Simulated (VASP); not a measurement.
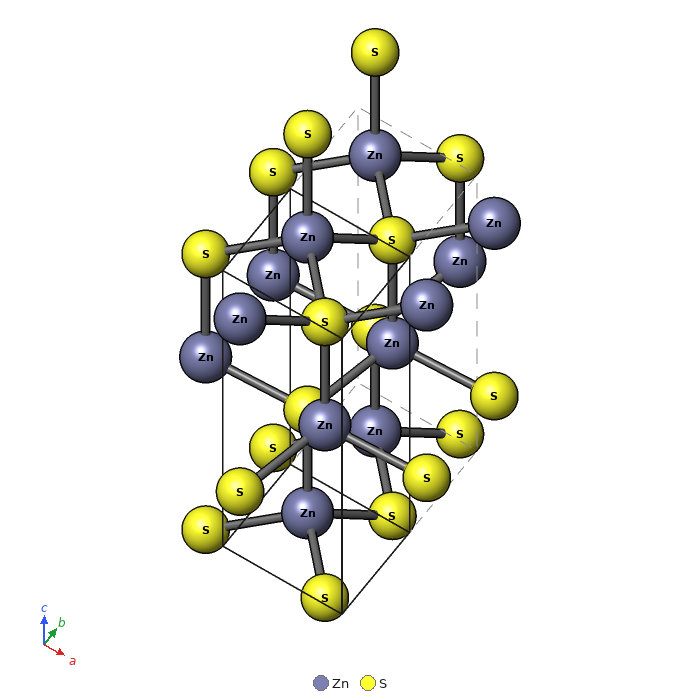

ZnS (space group P6_3mc, No. 186). Coordinates: the geometry relaxed with VASP Kohn-Sham DFT of a periodic cell, BLYP with D3, VASP PAW PBE potentials, recommended in VASP 6.6.1.

Bonds are taken as S–Zn below 2.6 Å. The graph is simplified in the usual way: terminal and isolated atoms are pruned, two-connected atoms become edges.

### What kind of net remains, and which atoms are its nodes?

A uninodal 4-connected, three-periodic net: Zn and S are 4-connected nodes.

### Name the underlying net.

It is the lon net, known from lonsdaleite, wurtzite and tridymite.

### Is the net interpenetrated?

It is a single net, without interpenetration.

### Give the point symbol of each node (shortest cycle at each angle).

Zn and S: 6^6.

The simplified net, drawn on the atoms' positions. Nodes are coloured by element. Edges to nodes outside the piece are drawn as stubs.

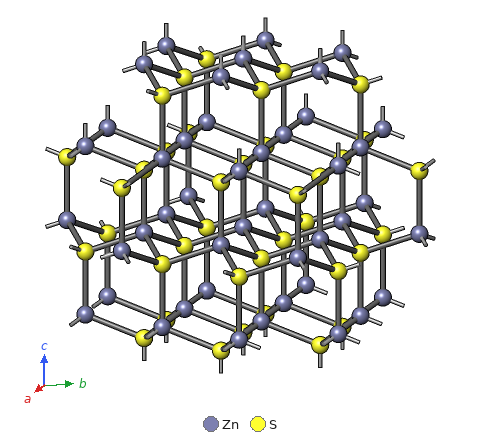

Time and hardware: the BLYP+D3 cell relaxation behind this (4 atoms in its input) took 13 min of wall time on one MPI rank of Intel Xeon Platinum 8175M (Skylake/Cascade Lake). The command was `mpirun -np 1 vasp_std > vasp.out`. The host was shared with other jobs, which can slow a run.
